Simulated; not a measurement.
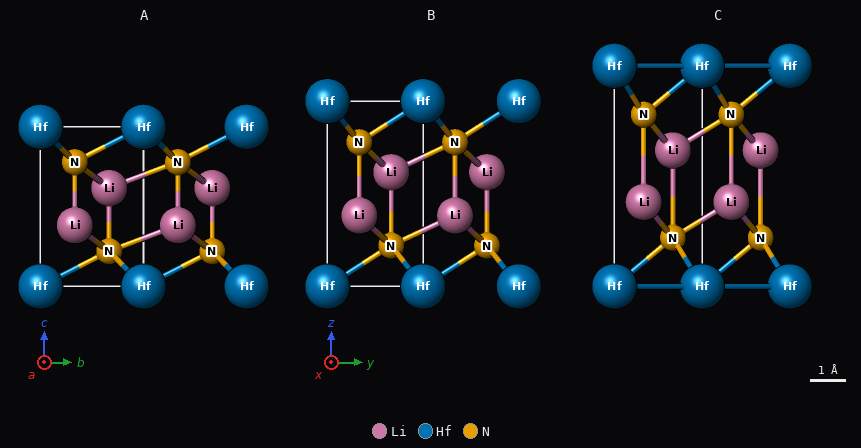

A scan of solid Li₂HfN₂ (P-3m1): the ratio of the cell's length along z to its lengths across, counted as 1 for the reference, is changed at fixed volume (a c/a path), with the atoms kept at their fractional coordinates. x, y and z are the Cartesian axes of the input. Style: ball-and-stick. Shown: the cell of the calculation, repeated 2 × 2 × 1 with one cell outlined, along the a axis.

The calculation used DFT PBE, scalar-relativistic, plane waves, PAW. Set-up: plane-wave cutoff 420 eV; k-point mesh 12 × 12 × 6; occupations gaussian; smearing width 0.05 eV; no spin polarisation. Energies (free energies at the smearing named) are counted from the cell as listed in its source, which wasn't relaxed.

Question: Rank the frames from lowest to highest energy.

Answer: Lowest first: B (the relative ratio 1.00, 0 meV/atom), A (the relative ratio 0.80, 204 meV/atom), C (the relative ratio 1.30, 382 meV/atom). Over the whole scan: the lowest computed point lies at the relative ratio 1.00 (0 meV/atom). The end points stand at 204 meV/atom (0.80) and 382 meV/atom (1.30). The unrelaxed reference is under a pressure of 4.0 GPa. The distortion keeps the space group P-3m1. At the relative ratio 1.30 the cell of the drawing goes a 3.237 → 2.966 Å, b 3.237 → 2.966 Å, c 5.424 → 6.460 Å. The band gap on the mesh, 1.88 eV in the reference, closes at 1.30.

Run times: 9 of the runs behind this (PBE single point; inputs of 5 atoms) took 5.8 to 7.2 s of wall time each (median 6.5 s), on one thread (processor not recorded). The program was a development build.
